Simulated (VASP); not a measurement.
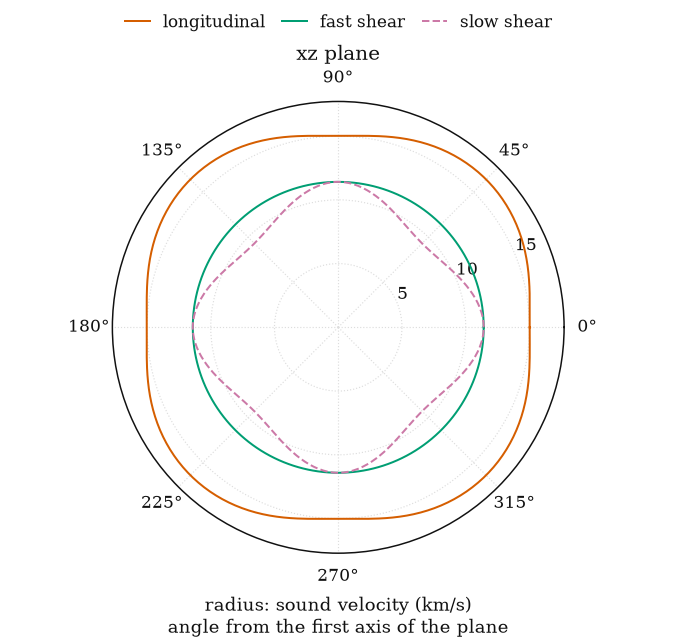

How it was computed, with VASP 6.6.1: plane-wave DFT, no spin polarisation; elastic constants in Voigt order on the axes of the given cell. Level: PBEsol.

- k mesh: 10×10×10
- occupations: Fermi–Dirac
- smearing width: 0.05 eV
- potentials: VASP PAW PBE potentials, recommended
- wave cutoff: 600 eV
- read at: relaxed cell

Starting cell:
```
CELL_PARAMETERS angstrom
0.00000 1.80334 1.80334
1.80334 0.00000 1.80334
1.80334 1.80334 0.00000
ATOMIC_POSITIONS crystal
N 0.25000 0.25000 0.25000
B 0.00000 0.00000 0.00000
```

Caption: Sound velocities against the direction of travel in the xz plane, from the elastic constants and the density for BN, space group F-43m (No. 216).

The cell shown is the relaxed one, at which the result was read.

Along x the longitudinal wave runs at 15.02 km/s and the transverse ones at 11.41 and 11.41 km/s, the same along y and z; along x + y they run at 16.40, 11.41 and 9.31 km/s (density 3.51 g/cm³). Over all directions E runs from 723 to 984 GPa, a ratio of 1.36. E is 723 GPa along x, y and z alike, and 984 GPa along the body diagonal x + y + z. The Hill averages are K = 387 GPa and G = 388 GPa; K/G = 1.00.

The PBEsol elastic-constant run behind this (2 atoms in its input) needed 6.2 min of wall time on one MPI rank of Intel Xeon Platinum 8175M (Skylake/Cascade Lake). The command was `mpirun -np 1 vasp_std > vasp.out`. The host was shared with other jobs.
